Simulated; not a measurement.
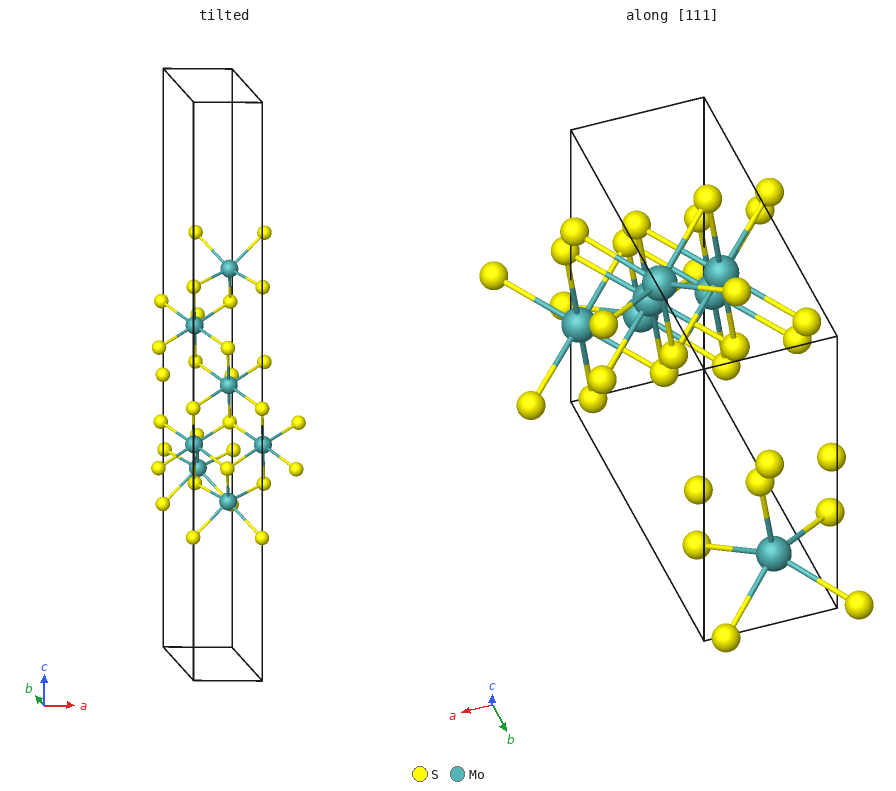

View slightly off an axis and along [111], drawn as a ball-and-stick model. The parallelepiped is the simulation cell. Some neighbours outside the box are added.

Its composition is MoS2. The cell has 15 atoms, namely 5 Mo, 10 S. Mo takes three kinds of site: two a cell with five S; two a cell with six S in a distorted octahedral arrangement; one a cell with six S in a distorted octahedral arrangement. Some metal-metal contacts may not be counted. Taking every contact within bonding distance, one finds S 2 to 3 (mean 2.8). Some metal-metal contacts may not be counted. The bonds build MoS2 chains along [100].

The structure comes from a structure based on an entry of the Crystallography Open Database, from which, or from its relaxed cell, a slab was cut. The atoms were relaxed in a fixed cell with DFT PBEsol, scalar-relativistic, plane waves, PAW.

Timing: the PBEsol relaxation behind this (15 atoms in its input) took 10 min of wall time on 2 threads of AMD EPYC 7R43 (Zen 3), with a peak memory of 1.5 GiB. The host was shared, so the time is rough. The program was a development build.
